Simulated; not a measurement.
# CaF2 (Fm-3m): equation of state with a fit from a Python script

Where is the equilibrium volume of CaF2 (Fm-3m), and how stiff is it? A script is to give an equation of state with a fit; the system is CaF2 (Fm-3m).

All numbers are computed with the Python package of the program. Level of theory: DFT PBE, plane waves, PAW.

### 1 The system

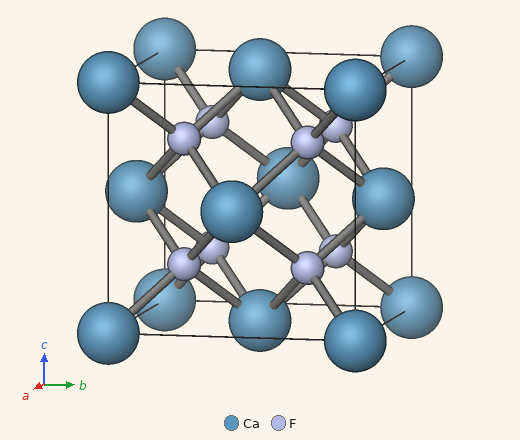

The structure that the script starts from, seen slightly off an axis (calcium blue, fluorine light blue). The cell is the conventional one. Atoms on cell faces are repeated.

The script holds or builds the structure itself.

### 2 Script

The input, caf2.py:

```python
"""Energy against volume for CaF2, with a fit."""

import dft as az
from ase.eos import EquationOfState
from ase.units import GPa
import numpy as np

XC = "pbe"
KMESH = (6, 6, 6)

VECTORS = np.array([
    [0.0, 2.731, 2.731],
    [2.731, 0.0, 2.731],
    [2.731, 2.731, 0.0],
])
SITES = [
    ("Ca", [0.0, 0.0, 0.0]),
    ("F", [0.25, 0.25, 0.25]),
    ("F", [0.75, 0.75, 0.75]),
]


def crystal_on(cell):
    crystal = az.Crystal(lattice=az.Lattice.of(cell))
    for symbol, position in SITES:
        crystal = crystal.atom(symbol, position)
    return crystal

# uniform scaling of the cell
volumes, energies = [], []
for scale in np.linspace(0.95, 1.07, 5):
    cell = VECTORS * scale ** (1 / 3)
    model = (
        crystal_on(cell).calculation()
        .functional(XC)
        .basis(31 * az.Ry)
        .occupations(az.OccupationsMethod.FIXED)
        .kpoints(*KMESH)
    )
    report = model.run(threads=1).report
    volumes.append(abs(np.linalg.det(cell)) / len(SITES))
    energies.append(report["free_energy_ev"] / len(SITES))
    print(f"V = {volumes[-1]:8.4f} A^3/atom  F = {energies[-1]:.5f} eV/atom")

eos = EquationOfState(volumes, energies, eos="birchmurnaghan")
v0, e0, bulk = eos.fit()
print(f"V0 = {v0:.4f} A^3/atom, E0 = {e0:.5f} eV/atom, B = {bulk / GPa:.1f} GPa")
eos.plot("eos.png")
```

### 3 Launch

Launch:

```sh
$ python caf2.py
```

Log:

```text
V =  12.9002 A^3/atom  F = -1146.58195 eV/atom
V =  13.3076 A^3/atom  F = -1146.59628 eV/atom
V =  13.7150 A^3/atom  F = -1146.60297 eV/atom
V =  14.1224 A^3/atom  F = -1146.60348 eV/atom
V =  14.5297 A^3/atom  F = -1146.59859 eV/atom
V0 = 13.9466 A^3/atom, E0 = -1146.60397 eV/atom, B = 76.7 GPa
```

It took 5 s on 1 thread of Arm Neoverse V1, shared host; peak memory 0.33 GiB.

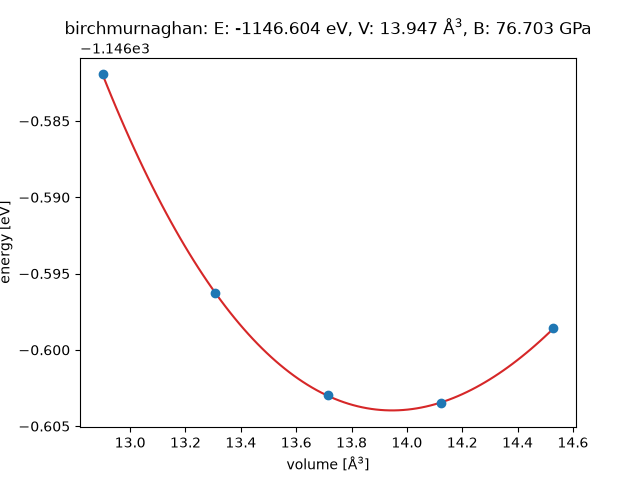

The script's own figure, eos.png.

### 4 Run by run

The 5 runs, in the order started:

| run | volume (Å³/atom) | energy from run 4 (meV/atom) | gap on the mesh (eV) | SCF cycles | CPU time (s) |
| --- | --- | --- | --- | --- | --- |
| 1 | 12.900 | 21.53 | 7.61 | 6 | 0.67 |
| 2 | 13.308 | 7.20 | 7.42 | 6 | 0.5 |
| 3 | 13.715 | 0.50 | 7.24 | 7 | 0.54 |
| 4 | 14.122 | 0.00 | 7.07 | 7 | 0.55 |
| 5 | 14.530 | 4.89 | 6.91 | 7 | 0.58 |

### 5 What came out

| quantity | value |
| --- | --- |
| runs compared | 5 |
| range of energy | 21.53 meV/atom |
| lowest point, volume (Å³/atom) | 14.122 |
| equilibrium volume (fit) | 13.95 Å³/atom |
| bulk modulus (fit) | 77 GPa |

**Reading.** A third-order Birch-Murnaghan fit through the 5 points has its minimum at 13.95 Å³ an atom, 2.7 % above the typed cell, with a bulk modulus of 77 GPa and dB/dP = 5.1. From that minimum the energy rises by 22.0 meV an atom on the compressed side and 5.4 meV on the expanded side.
